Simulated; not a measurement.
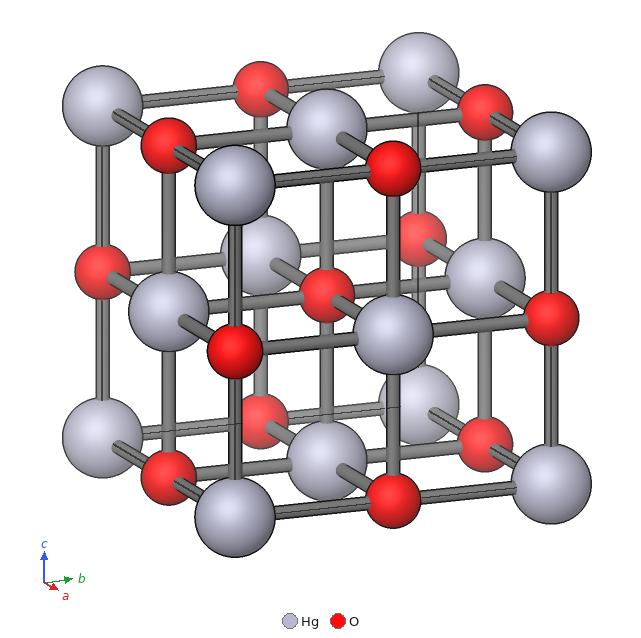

Shown here is a ball-and-stick view of the crystal, taken slightly off an axis. The parallelepiped is the conventional unit cell.

Sticks mark Hg–O up to 2.57 Å (cut-off distances).

Q: Work out the formula from the picture.

A: HgO. The cell holds 4 Hg, 4 O, counting shared atoms by their share.

Q: State the lattice type.

A: Face-centred cubic.

Q: State the space group and its number.

A: Fm-3m (No. 225), with Hg on 4a and O on 4b.

Q: What is the name of this structure type?

A: Rock salt (NaCl type).

Q: How many neighbours does O have, and of what kind?

A: Each O has six Hg in an octahedral arrangement.

Q: Is the bonded network molecular, chain-like, layered or three-dimensional?

A: The bonds build a three-dimensional framework.

The model was built from a structure listed in the Materials Project. The cell was then strained or its atoms displaced on purpose. A calculation with the program used it as input.

At this level of theory the cell isn't at rest (compressed, at 15 GPa), so its distances can differ from those at equilibrium, the more so the softer the solid.

The PBE+D3(BJ) single point behind this (2 atoms in its input) took 1.8 s of wall time on one thread of Intel Xeon 6975P-C (Granite Rapids). Command: `dft run input.yaml --threads 1 --pin off --max-ram 2560MiB --backend cpu --events-out ev --progress --plain --runs-dir out`. The host was shared, and the program was a development build.
